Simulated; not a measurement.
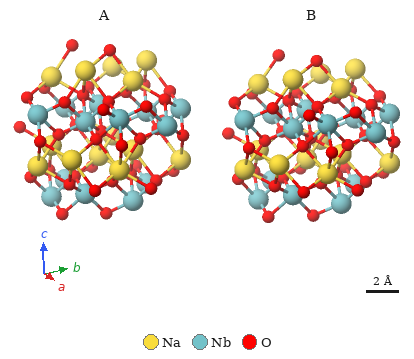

Two geometries of a crystal of NaNbO$_{3}$ (set up in R-3) (coarse preliminary run), drawn at one scale. One is the start of a relaxation, the other its converged end. A ball-and-stick model of the atoms within 5.8 Å of the atom that moves most (axes of the conventional cell (3 times the calculation's cell)), seen slightly off an axis. Lengths and directions refer to the drawn axes.

Level of theory: DFT PBE+D3(BJ), scalar-relativistic, plane waves, PAW. Settings: plane-wave cutoff 420 eV; k-point mesh 6 × 6 × 6; occupations gaussian; smearing width 0.1 eV; no spin polarisation; cell and atoms relaxed; force threshold 0.0325 eV/Å; at most 70 steps.

Q: Which of the two is the end point?

A: Structure A is the relaxed one. Case: Li replaced by Na, relaxed. The largest moves relative to the cell, 0.15 Å, are those of O atoms. Largest moves by element: O 0.15 Å, Nb 0.07 Å, Na 0.02 Å. The drawn cell changes as follows: a = b 5.432 → 5.347 Å (−1.6 %), c 14.757 → 15.516 Å (+5.1 %); the volume changes by +1.9 %. Among the contacts that change: Na–O 2.213 → 2.344 Å, Na–Nb 3.154 → 3.268 Å, Na–O 2.337 → 2.449 Å, Nb–O 2.234 → 2.142 Å. Bond angles that change, for instance: O–Na–O 90.2° → 96.7°, Na–O–Na 89.8° → 83.3°, O–Na–O 75.6° → 69.2°. The space group stays R-3 (No. 148). After 6 accepted moves (8 points after the start) the energy has fallen by 116 meV per atom. The largest force component goes from 2 to 0.013 eV/Å. Pressure: −11.90 GPa at the start and 0.06 GPa at the end. The SCF was repeated twice at an unchanged geometry on a basis and grid sized afresh for the cell, which shifted the energy by 1.6 meV per atom at most.

Cost: the PBE+D3(BJ) cell relaxation behind this (10 atoms in its input) took 20 s (wall time) on 2 threads of AMD EPYC 9R45 (Zen 5), with a peak memory of 0.64 GiB. The command was `dft run input.yaml --threads 2 --pin off --max-ram 5120MiB --backend cpu --events-out ev --progress --plain --runs-dir out`. The host was shared, so the time is rough. The program was a development build.
